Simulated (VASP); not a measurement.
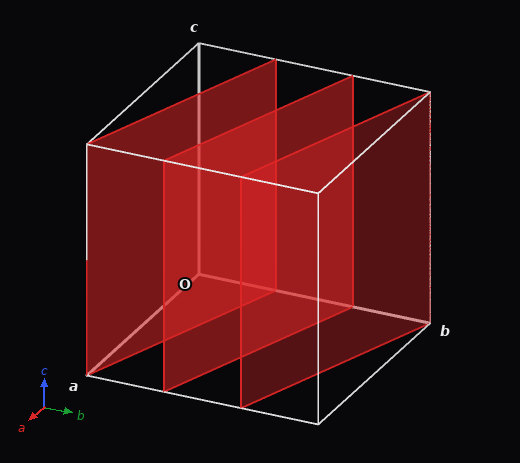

Every member of one family of equally spaced planes, hx + ky + lz = a whole number, that cuts the unit cell is shaded (one member passes through the origin O, touching the cell only at an edge or corner). Crystal: ZnSe, coordinates from a relaxation with VASP Kohn-Sham DFT of a periodic cell, PBEsol with D3(BJ), VASP PAW PBE potentials, recommended in VASP 6.6.1. Geometry calculated from the standardised cell; symmetry tolerance 0.002 Å.

a = 5.581 Å, b = 5.581 Å, c = 5.581 Å, α = 90.00°, β = 90.00°, γ = 90.00°.

### Which (hkl) family is drawn?

(1 3 0); the opposite sign names the same planes. The member next to the origin meets the axes a at 1, b at 1/3, c never.

### What is the spacing?

d = 1.765 Å.

### The space group is F-43m, No. 216. How many reflections hkl are equivalent to this one (itself included), and does it occur?

24 reflections are equivalent in the Laue class m-3m. The reflection is systematically absent, by the centring.

Time and hardware: the PBEsol+D3(BJ) cell relaxation behind this (2 atoms in its input) needed 38 s of wall time on one MPI rank of Intel Xeon Platinum 8488C (Sapphire Rapids). Launch command: `mpirun -np 1 vasp_std > vasp.out`. The host was shared with other jobs.
